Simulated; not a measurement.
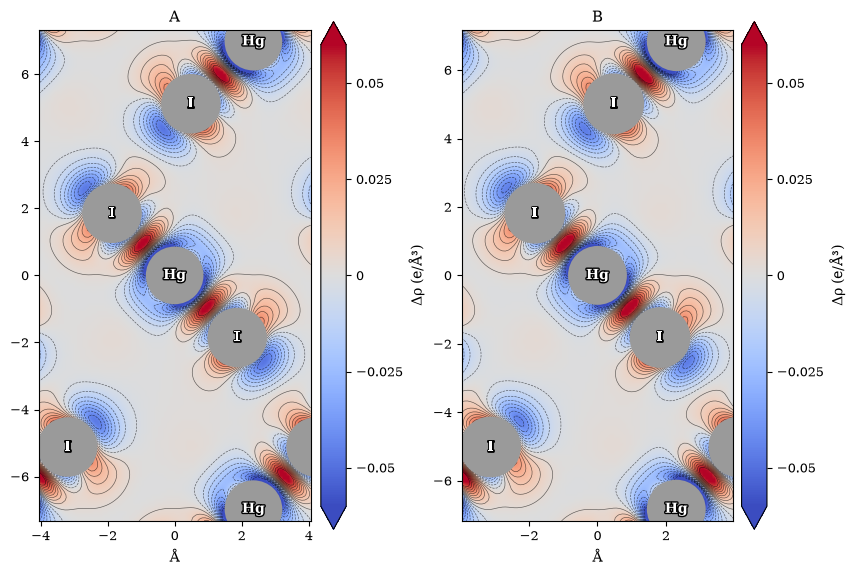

HgI₂: deformation density on the (100) plane of the conventional cell at two volumes, with the same fractional coordinates and one colour scale. Grey discs cover the cores. Panel B has 94 % of the volume of panel A.

Space group Cmc2_1.

The calculation used DFT LDA, scalar-relativistic, plane waves, PAW.

How do bonds, bonding charge and pressure respond to this change of volume?

From A to B, Hg–I goes from 2.63 to 2.57 Å, and Δρ at its midpoint from +0.067 to +0.071 e/Å³.
- The pressure is −1.4 GPa in A and 0.5 GPa in B.
- Bader charges in A: Hg +0.33 and I −0.16 e; in B: Hg +0.30 and I −0.15 e.
- The rearranged charge is 0.17 e an atom in A and 0.17 e in B.
- The scaled cell isn't relaxed: forces reach 0.5 eV/Å.

Of two timed runs behind this (inputs of 6 atoms), the shorter took 78 s of wall time and the longer 83 s, on 2 threads of Arm Neoverse N1. The hosts were shared with other jobs. The program was a development build.
